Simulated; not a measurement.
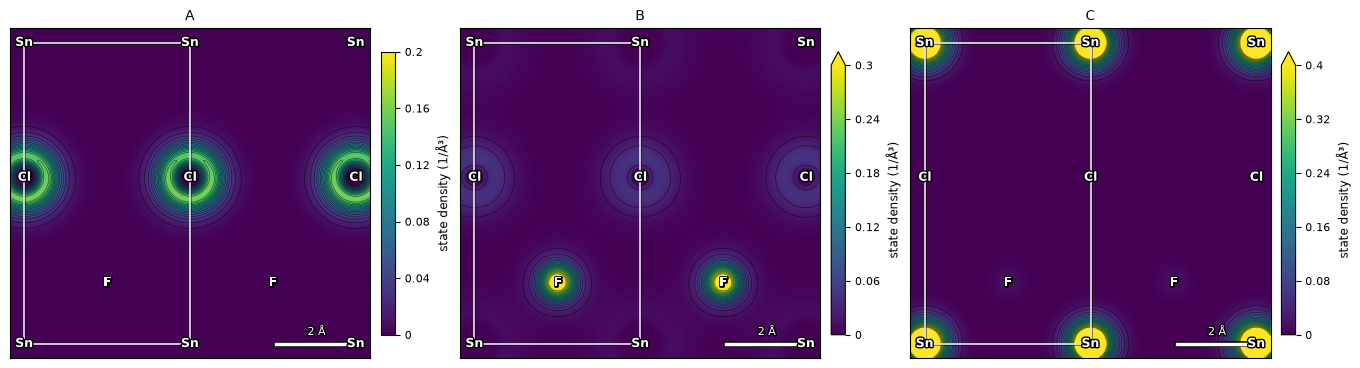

SnClF: densities of the states in three energy windows, on the (100) plane of the conventional cell.

Space group P4/nmm; not relaxed (largest force 0.4 eV/Å); the calculation finds a residual pressure of about −6 GPa at this fixed cell. The cell comes from a database of computed structures, not from a measurement.

Method: DFT LDA, scalar-relativistic, plane waves, PAW.

In a PAW calculation such maps are meaningful between the atoms, not at the nuclei.

The windows, about the valence-band maximum, are −20.22 to −19.97 eV, −13.8 to −13.2 eV and −6.6 to 0.0 eV. Which panel shows which?

Panel A: −13.8 to −13.2 eV, a separate group of bands (semicore or deep states), mainly Cl 3s (90 %).
Panel B: −6.6 to 0.0 eV, the whole upper valence band, mainly F 2p (40 %), Cl 3p (40 %) and Sn 5s (15 %).
Panel C: −20.22 to −19.97 eV, a separate group of bands (semicore or deep states), mainly Sn 4d (over 95 %).
The characters are Löwdin shares on a minimal set of atomic orbitals.

Time and hardware: of two timed runs behind this (inputs of 6 atoms), the shorter needed 7.1 s of wall time and the longer 29 s, on 2 threads of Arm Neoverse N1. The hosts were shared, and the program was a development build.
